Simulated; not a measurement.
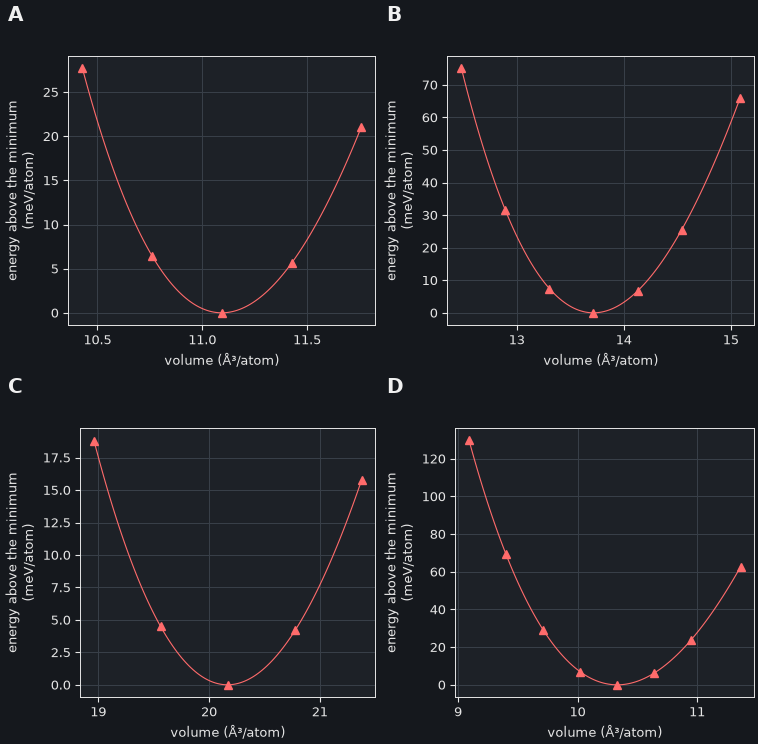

Each panel shows the energy above the minimum against volume for one of these solids: Al₂Ru, I4/mmm (No. 139); HfO₂, P4_2/nmc (No. 137); ScAl, Cmcm (No. 63); SiC, P6_3mc (No. 186).

Method: third-order Birch-Murnaghan fit to density functional energies at scaled volumes of the given relaxed cell, shape and atoms relaxed at each volume (as far as symmetry leaves them free); energies count from the fitted minimum; plane waves with PAW datasets, Γ-centred k mesh. Level: r2SCAN, no spin polarisation.

Match the panels to the solids.

A is HfO₂ (energy above the minimum from 0.0 meV/atom to 27.7 meV/atom, V0 11.09 Å³/atom, B0 193 GPa); B is Al₂Ru (energy above the minimum from 0.0 meV/atom to 75.1 meV/atom, V0 13.72 Å³/atom, B0 183 GPa); C is ScAl (energy above the minimum from 0.0 meV/atom to 18.8 meV/atom, V0 20.17 Å³/atom, B0 76 GPa); D is SiC (energy above the minimum from 0.0 meV/atom to 129.8 meV/atom, V0 10.33 Å³/atom, B0 227 GPa).

Timing: 24 of the runs behind this (inputs of 3 to 8 atoms) needed 11 s to 3.2 min of wall time each (median 60 s), on 1 to 2 threads of various AMD EPYC, Arm Neoverse and Intel Xeon processors. The hosts were shared, so the times are rough. The program was a development build.
